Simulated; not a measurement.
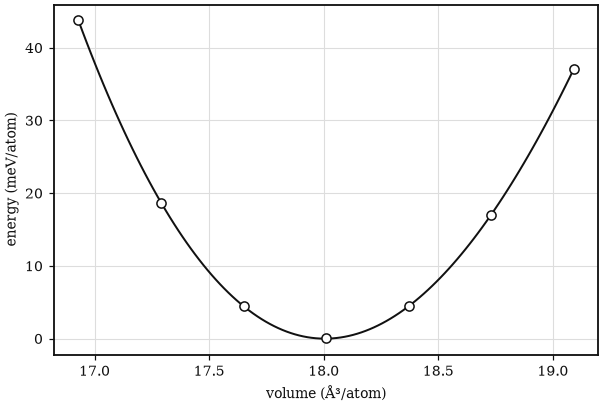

The plot gives the computed energy against volume.

Computed with an electronic-structure code: all-electron LAPW DFT, no spin polarisation; energies at scaled volumes of the given cell, shape and fractions fixed, counted from the fit's minimum, third-order Birch-Murnaghan fit. Level: r2SCAN.

> For which of these solids was it computed?
A. Ta, Im-3m (No. 229)
B. As, Cmce (No. 64)
C. AlN, F-43m (No. 216)

A, Ta: energy from 0.04 meV/atom to 43.76 meV/atom, V0 18 Å³/atom, B0 198 GPa. The others give: AlN, energy from 0.01 meV/atom to 28.52 meV/atom, V0 10.43 Å³/atom, B0 210 GPa; As, energy from 0.01 meV/atom to 34.84 meV/atom, V0 22.87 Å³/atom, B0 69.9 GPa.

For As, limits of the calculation: the atomic fractions, and in a volume scan the shape, are frozen while scaling, which makes layered, chain and framework solids too stiff.

Run times: 3 timed runs behind this (r2SCAN equation of state) took 82 s to 6.2 min of wall time each, on 1 to 2 threads of Arm Neoverse V1 or Intel Xeon Platinum 8259CL (Skylake/Cascade Lake). The hosts were shared, so the times are rough. The program was a development build.
